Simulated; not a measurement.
# ScPt3: what the electrons do

Space group Pm-3m; the calculation finds a residual pressure of about 8 GPa at this fixed cell.

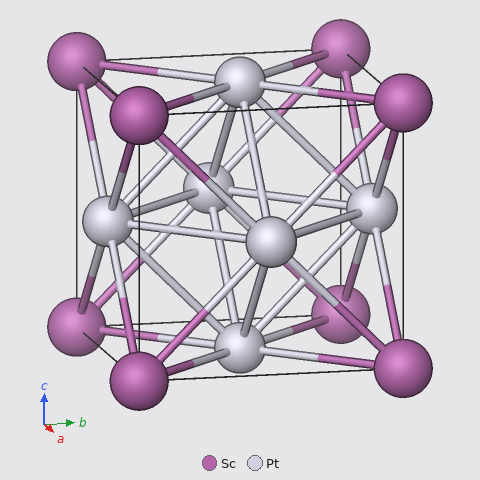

The conventional cell.

```
Sc Pt
1.0
     3.95800    0.00000    0.00000
     0.00000    3.95800    0.00000
     0.00000    0.00000    3.95800
Sc Pt
1 3
Direct
  0.00000 0.00000 0.00000
  0.00000 0.50000 0.50000
  0.50000 0.00000 0.50000
  0.50000 0.50000 0.00000
```

All numbers below come from DFT PBE, scalar-relativistic, plane waves, PAW.

Core electrons are frozen (PAW), so the maps are meaningful between the atoms, not at the nuclei.

## 1. Bonding charge

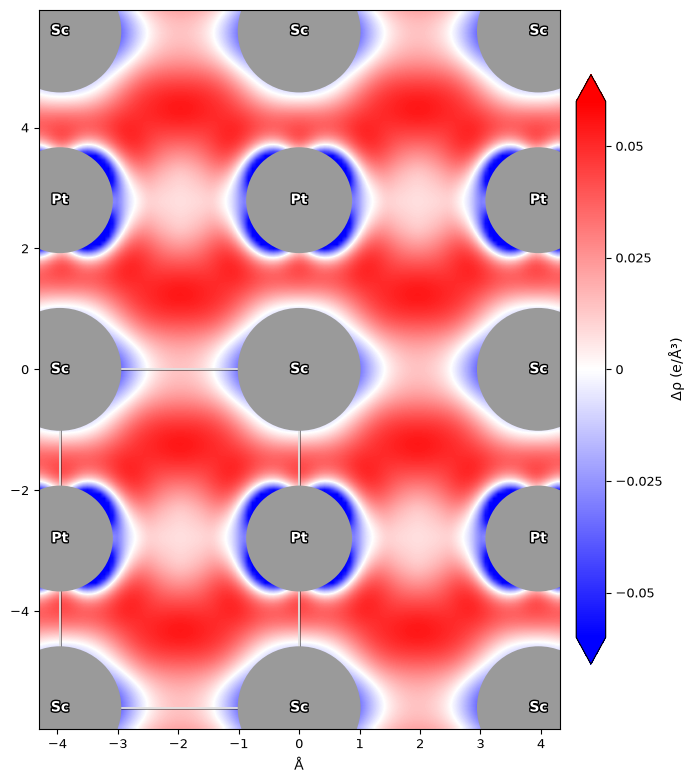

Bonding charge density, ρ(crystal) − Σ ρ(neutral atoms): a map on the (110) plane of the conventional cell, with grey discs over the atomic cores. Cores are masked to 1.0 Å (Sc) and 0.9 Å (Pt).

> Where does charge go when the atoms form this crystal?

Pt–Pt (2.80 Å): Δρ is +0.05 e/Å³ at the midpoint (this contact isn't in the plane drawn).
- Pt–Sc (2.80 Å): Δρ is +0.03 e/Å³ at the midpoint.
- Over the whole cell, outside the masked cores, the largest gain, 0.05 e/Å³, lies 1.4 Å from a platinum nucleus, and the largest loss lies at the edge of the masked core of Pt.
- The rearranged charge, half the integral of |Δρ|, is about 0.28 e an atom.
- Bader charges: Sc +1.62 and Pt −0.54 e. Among metals such charges hang on how the charge between the atoms is shared out.

## 2. States by energy

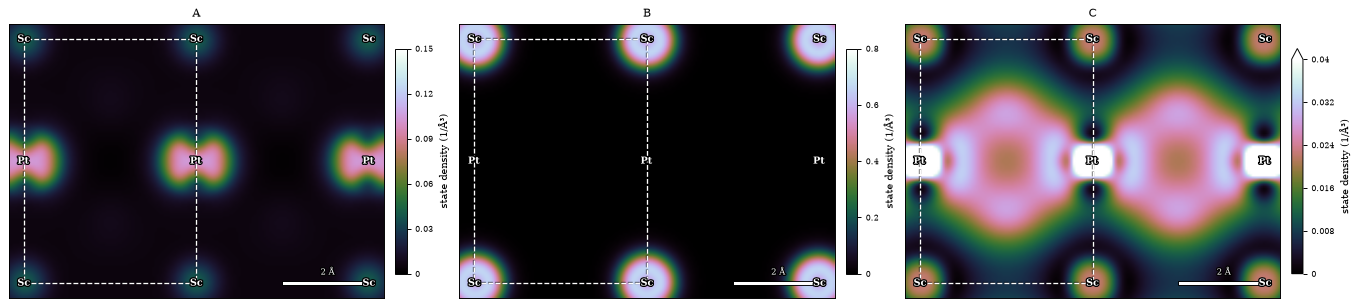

ScPt3: densities of the states in three energy windows, on the (101) plane of the conventional cell.

> Match the panels to the energy ranges (zero at the Fermi level): −27.71 to −27.58 eV, −9.1 to −6.1 eV and −1.2 to 0.0 eV.

Panel A: −1.2 to 0.0 eV, the filled states just under the Fermi level, mainly Pt 5d (75 %) and Sc 3d (10 %).
Panel B: −27.71 to −27.58 eV, a separate group of bands (semicore or deep states), mainly Sc 3p (over 95 %).
Panel C: −9.1 to −6.1 eV, the lower third of the occupied valence band, mainly Pt 6s (55 %) and Pt 5d (30 %).
The characters are Löwdin shares on a minimal set of atomic orbitals.

## 3. Moving an atom

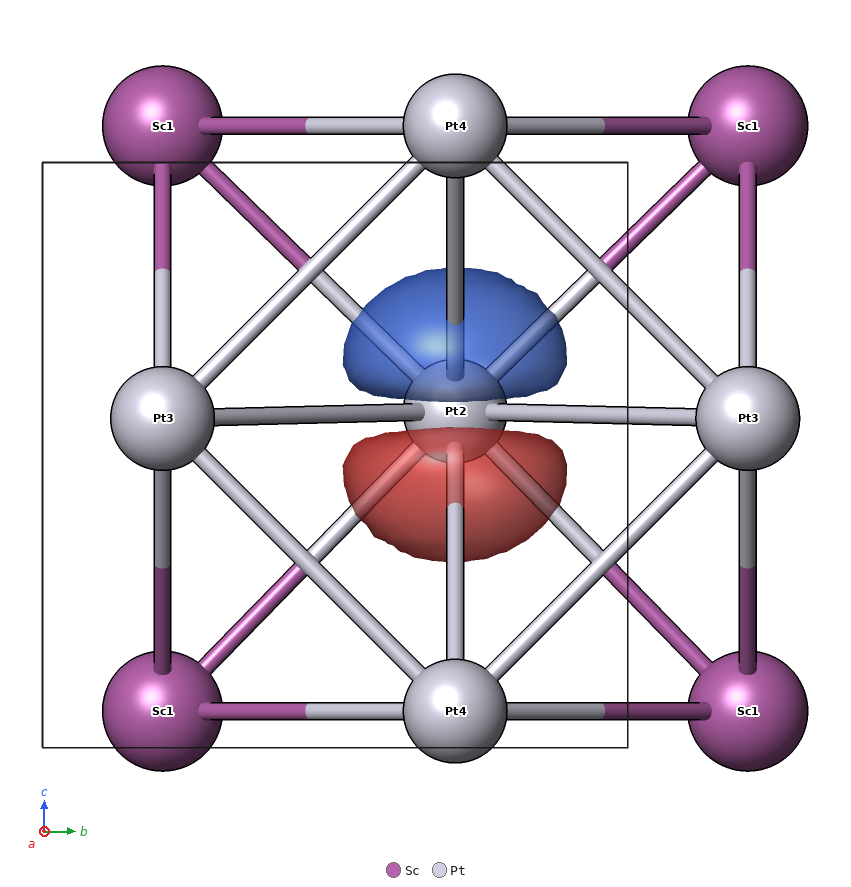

ScPt3: one atom of the 4-atom cell (and its periodic copies) was moved a little. Density after less density before, blue at +0.2 and red at −0.2 e/Å³, seen along the a axis; cell a = 3.96 Å, b = 3.96 Å, c = 3.96 Å, α = 90.00°, β = 90.00°, γ = 90.00°. The lobes lie largely inside the PAW sphere, where the density is a smoothed one.

> Which atom moved, and which way?

Pt2 moved towards the blue lobe, upwards in the picture. In the run the shift was 0.05 Å along [0 0 1] in the axes of the cell drawn.

> How much does the computed force on the atom change?

The force on it changes by 0.53 eV/Å along the move, against it: a stiffness of about 11 eV/Å² for this sublattice shift.

## 4. Another level of theory

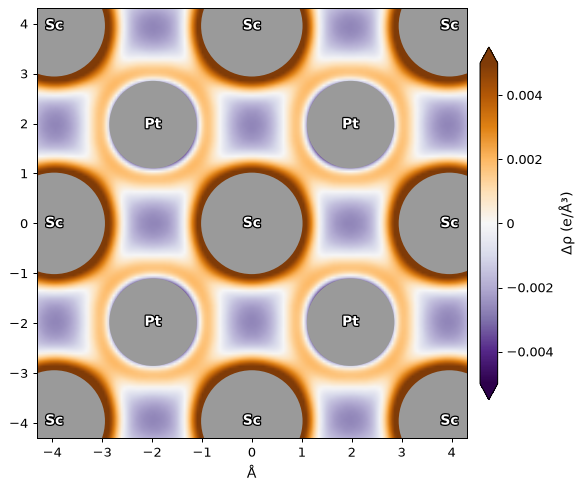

ScPt3: difference of two self-consistent densities at the same geometry, ρ(LDA) − ρ(PBE), on the (010) plane of the conventional cell. Grey discs cover the cores, where the PAW densities can't be compared. Cores are masked to 1.0 Å (Sc) and 0.9 Å (Pt).

Both runs: unnamed code, scalar-relativistic, plane waves and PAW, same cutoff, k-points and PAW files (made with PBE).

> What differs between the two levels of theory?

Against PBE, and outside the masked cores, the largest gain lies at the edge of the masked core of Sc, and the largest loss, 0.003 e/Å³, lies 2.0 Å from a scandium nucleus and 2.0 Å from a platinum one.
- Bader charges are Sc +1.62 and Pt −0.54 e with PBE and Sc +1.57 and Pt −0.53 e with LDA. Among metals such charges hang on how the charge between the atoms is shared out.
- At this volume the pressure is 8 GPa with PBE and −6 GPa with LDA.

## 5. Change of volume

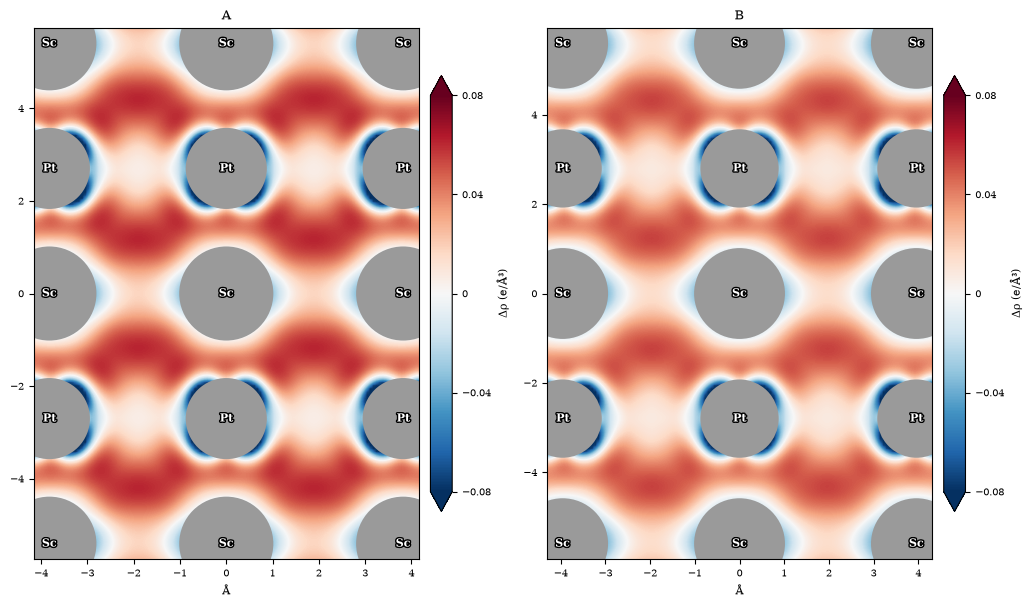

ScPt3: deformation density on the (101) plane of the conventional cell at two volumes, with the same fractional coordinates and one colour scale. Grey discs cover the cores. Panel A has 90 % of the volume of panel B.

> How do bonds, bonding charge and pressure respond to this change of volume?

From B to A, Pt–Sc goes from 2.80 to 2.70 Å, and Δρ at its midpoint from +0.03 to +0.04 e/Å³.
- The pressure is 8 GPa in B and 40 GPa in A.
- The rearranged charge is 0.28 e an atom in B and 0.29 e in A.

## 6. Putting it together

LDA binds more tightly than PBE and wants a smaller cell, which shows in its lower pressure at this volume. The two pressures give a mean stiffness −ΔP/Δln V of about 306 GPa over this range, with the atoms held at their fractional positions.

Cost: 5 timed runs behind this (inputs of 4 atoms) took 7.9 to 98 s of wall time each (median 35 s), on one thread of Arm Neoverse N1. Launch command: `dft run input.yaml --threads 1 --pin off --max-ram 2560MiB --backend cpu --events-out ev --progress --plain --runs-dir out`. The hosts were shared with other jobs. The program was a development build.
